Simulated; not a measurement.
TiCd: several calculations on one system

**1. Vibrations**

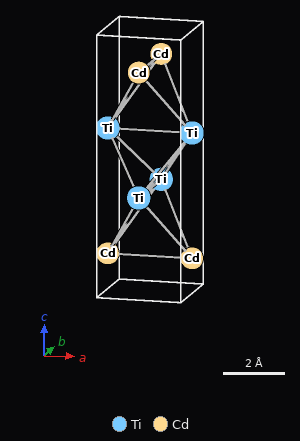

Phonons of solid TiCd, space group P4/nmm (No. 129), at the zone centre. A ball-and-stick model of the cell of the calculation, seen slightly off an axis.

These are results of DFT PBEsol, scalar-relativistic, plane waves, PAW, not measurements.

Input file:
```yaml
crystal:
  lattice:
    - [2.8676792307, 0.0, 0.0]
    - [0.0, 2.8676792307, 0.0]
    - [0.0, 0.0, 8.861194638]
  atoms:
    - { symbol: Ti, position: [0.0, 0.5, 0.6106719384] }
    - { symbol: Ti, position: [0.5, 0.0, 0.3893280616] }
    - { symbol: Cd, position: [0.0, 0.5, 0.1332971775] }
    - { symbol: Cd, position: [0.5, 0.0, 0.8667028225] }
basis:
  ecutwfc: 420
kpoints:
  mp_grid: { grid: [14, 14, 6] }
hamiltonian:
  xc: pbesol
scf:
  occupations: { method: fermi_dirac, width: 0.15 }
output:
  eigenvalues: true
phonons:
  method: dfpt
  eigenvectors: true
```

Launched with:
```bash
dft run input.yaml --threads 1 --pin off --max-ram 3072MiB --backend cpu --events-out ev --progress --plain --runs-dir out
```

The frequencies depend somewhat on the k-mesh and the smearing.

> Which optical modes does it have, at what frequencies, and is it stable there?

The calculation's cell holds 4 atoms, so there are 9 optical modes, in 6 levels. The optical modes span 2E_g + E_u + 2A₁g + A₂u. No level is unstable.

| level | symmetry | frequency (cm⁻¹) | activity |
| --- | --- | --- | --- |
| 1 | E_g | 66 | Raman-active |
| 2 | E_u | 104 | infrared-active |
| 3 | A₁g | 122 | Raman-active |
| 4 | A₂u | 155 | infrared-active |
| 5 | E_g | 177 | Raman-active |
| 6 | A₁g | 267 | Raman-active |

In this calculation the crystal has no gap, so free carriers would screen its infrared response.

The modes drawn as arrows (one member of each degenerate set):

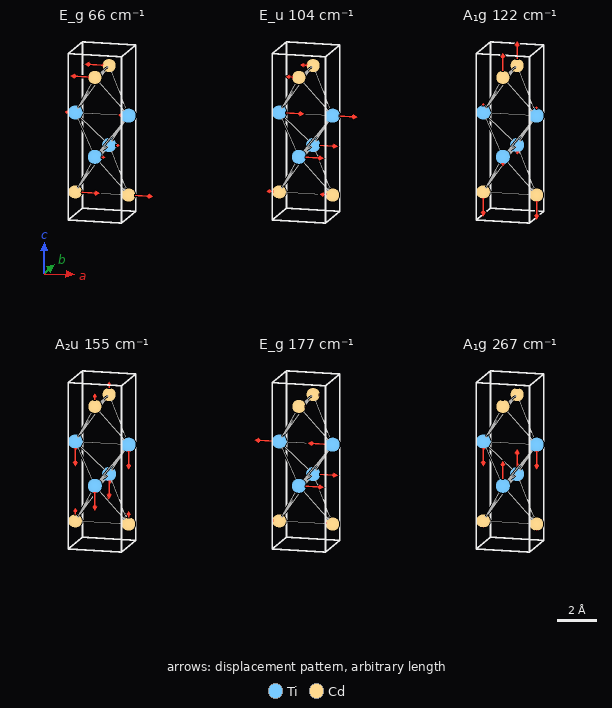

**2. Vibrations**

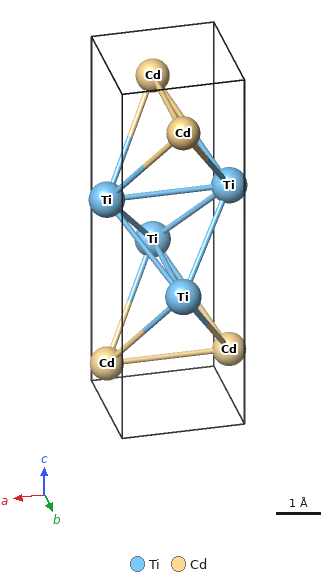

Normal modes of solid TiCd at 1.02 times its rest volume, space group P4/nmm (No. 129), at the zone centre. Style: ball-and-stick. Shown: the cell of the calculation, from a free direction.

Method: DFT PBEsol, scalar-relativistic, plane waves, PAW.

Input file:
```yaml
crystal:
  lattice:
    - [2.8849952648, 0.0, 0.0]
    - [0.0, 2.8849952648, 0.0]
    - [0.0, 0.0, 8.9302451327]
  atoms:
    - { symbol: Ti, position: [0.0, 0.5, 0.6099470782] }
    - { symbol: Ti, position: [0.5, 0.0, 0.3900529218] }
    - { symbol: Cd, position: [0.0, 0.5, 0.1339652513] }
    - { symbol: Cd, position: [0.5, 0.0, 0.8660347487] }
basis:
  ecutwfc: 420
kpoints:
  mp_grid: { grid: [14, 14, 6] }
hamiltonian:
  xc: pbesol
scf:
  occupations: { method: fermi_dirac, width: 0.15 }
output:
  eigenvalues: true
phonons:
  method: dfpt
  eigenvectors: true
```

Launched with:
```bash
dft run input.yaml --threads 1 --pin off --max-ram 3072MiB --backend cpu --events-out ev --progress --plain --runs-dir out
```

The frequencies depend somewhat on the k-mesh and the smearing.

### Which optical modes does it have, at what frequencies, and is it stable there?

The calculation's cell holds 4 atoms, so there are 9 optical modes, in 6 levels. The optical modes span 2E_g + E_u + 2A₁g + A₂u. No level is unstable.

```tsv
level	symmetry	frequency (cm⁻¹)	activity
1	E_g	62	Raman-active
2	E_u	100	infrared-active
3	A₁g	116	Raman-active
4	A₂u	148	infrared-active
5	E_g	173	Raman-active
6	A₁g	260	Raman-active
```

In this calculation the crystal has no gap, so free carriers would screen its infrared response.

The modes drawn as arrows (one member of each degenerate set):

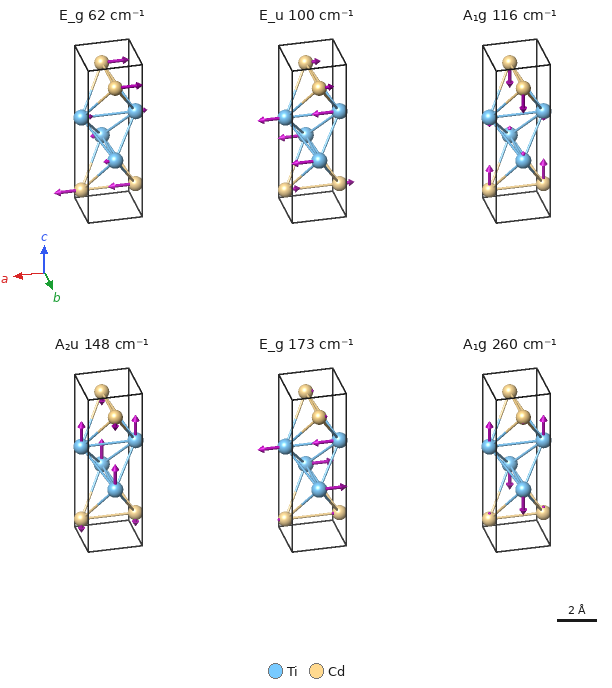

**3. Softest mode**

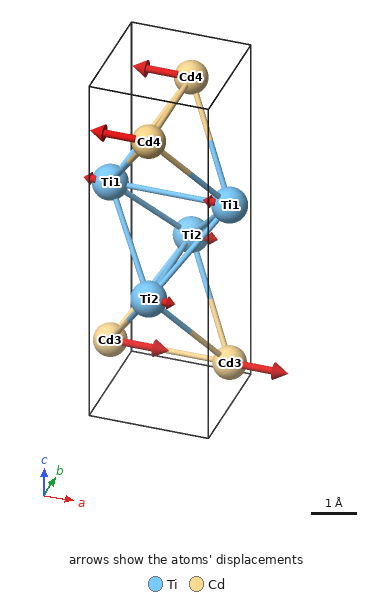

The lowest optical mode of crystalline TiCd at 0.98 times its rest volume, space group P4/nmm (No. 129), at the zone centre. Displacements are drawn as red arrows; their common scale and sign are arbitrary. A ball-and-stick model of the cell of the calculation, seen from a free direction.

All numbers below come from an electronic-structure code, DFT PBEsol, scalar-relativistic, plane waves, PAW.

Input file:
```yaml
crystal:
  lattice:
    - [2.8499172875, 0.0, 0.0]
    - [0.0, 2.8499172875, 0.0]
    - [0.0, 0.0, 8.7925527414]
  atoms:
    - { symbol: Ti, position: [0.0, 0.5, 0.6113525688] }
    - { symbol: Ti, position: [0.5, 0.0, 0.3886474312] }
    - { symbol: Cd, position: [0.0, 0.5, 0.1327057275] }
    - { symbol: Cd, position: [0.5, 0.0, 0.8672942725] }
basis:
  ecutwfc: 420
kpoints:
  mp_grid: { grid: [14, 14, 6] }
hamiltonian:
  xc: pbesol
scf:
  occupations: { method: fermi_dirac, width: 0.15 }
output:
  eigenvalues: true
phonons:
  method: dfpt
  eigenvectors: true
```

Run as
```bash
dft run input.yaml --threads 1 --pin off --max-ram 3072MiB --backend cpu --events-out ev --progress --plain --runs-dir out
```

The frequencies depend somewhat on the k-mesh and the smearing.

**Is this crystal at a minimum with respect to the drawn distortion?**

Yes: this softest mode has a real frequency, and so have all others here. That speaks for this wave vector alone: the rest of the zone isn't judged here. This is the E_g mode (doubly degenerate; one member of the set is drawn) at 2.08 THz, the lowest optical level, Raman-active by symmetry. All motion is along a; atoms of one kind move against one another, with no net shift of any sublattice; the kinetic energy is shared as Cd 97 %, Ti 3 %.

Time and hardware: 3 timed runs behind this (PBEsol phonon) took 5 to 6.7 min of wall time each, on one thread of Arm Neoverse V1 or Arm Neoverse V2. The hosts were shared with other jobs. The program was a development build.
